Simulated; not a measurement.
System: Al₃GaN₄, space group P-43m (No. 215).

The given structure:
```xyz
8
Lattice="4.4070 0.0000 0.0000 0.0000 4.4070 0.0000 0.0000 0.0000 4.4070" Properties=species:S:1:pos:R:3 pbc="T T T"
Al    2.2035    2.2035    0.0000
Al    2.2035    0.0000    2.2035
Al    0.0000    2.2035    2.2035
Ga    0.0000    0.0000    0.0000
N     3.2819    3.2819    1.1251
N     3.2819    1.1251    3.2819
N     1.1251    3.2819    3.2819
N     1.1251    1.1251    1.1251
```

Displacement pattern for amplitude 1 (x, y, z for each atom, in the order of the cell):
```csv
atom,x,y,z
Al1,-0.20,-0.20,-0.69
Al2,-0.20,-0.69,-0.20
Al3,-0.69,-0.20,-0.20
Ga4,0.58,0.58,0.58
N5,-0.19,-0.19,-0.59
N6,-0.19,-0.59,-0.19
N7,-0.59,-0.19,-0.19
N8,0.20,0.20,0.20
```

How it was computed, with an electronic-structure code: a normal mode of the cell frozen into a crystal at growing amplitude, by plane-wave density functional theory with PAW datasets, free energies less that of the undisturbed cell; scalar-relativistic. Level: PBEsol, no spin polarisation.

| setting | value |
| --- | --- |
| wave cutoff | 420 eV |
| k mesh | 6×6×6 |
| occupations | Gaussian |
| smearing width | 0.05 eV |
| k shift | (0, 0, 0) (mesh steps) |
| start | relaxed |

Describe the result: the energy change and force along the mode against mode amplitude. The mode amplitude takes the values −0.3000, −0.2250, −0.1500, −0.0750, 0.0000, 0.0750, 0.1500, 0.2250, 0.2625, 0.3000 Å.

The energy rises on both sides of the starting structure, which is therefore the lowest of these points. The energy change is 1207.0 meV/cell at mode amplitude −0.3000 Å and 1456.7 meV/cell at 0.3000 Å; the lowest computed point is at mode amplitude 0.0000 Å (0.0 meV/cell). The force along the mode falls from 7.8 eV/Å at mode amplitude −0.3000 Å to −10.2 eV/Å at 0.3000 Å, and changes sign near 0.000 Å. The harmonic force constant k (E = k x²/2 near the start) is 29 eV/Å².

| mode amplitude, largest move (Å) | energy change (meV/cell) | force along the mode (eV/Å) |
| --- | --- | --- |
| −0.3000 | 1207.0 | 7.8 |
| −0.2250 | 688.6 | 6.0 |
| −0.1500 | 311.5 | 4.1 |
| −0.0750 | 79.6 | 2.1 |
| 0.0000 | 0.0 | 0.0 |
| 0.0750 | 83.9 | −2.3 |
| 0.1500 | 345.1 | −4.7 |
| 0.2250 | 798.4 | −7.4 |
| 0.2625 | 1101.2 | −8.8 |
| 0.3000 | 1456.7 | −10.2 |

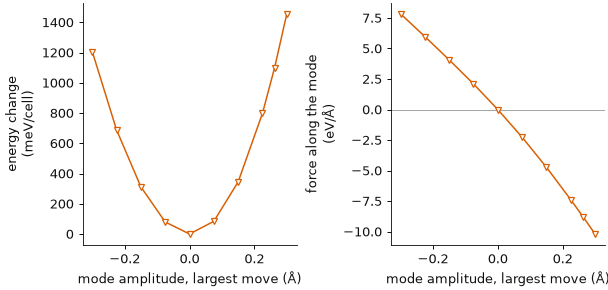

Time and hardware: 10 of the runs behind this (PBEsol single point; inputs of 8 atoms) took 4.4 to 14 s of wall time each (median 8.2 s), on 2 threads of AMD EPYC (Zen 3) or Arm Neoverse V1. Launch command: `dft run input.yaml --threads 2 --pin off --max-ram 5120MiB --backend cpu --events-out ev --progress --plain --runs-dir out`. The hosts were shared, and the program was a development build.
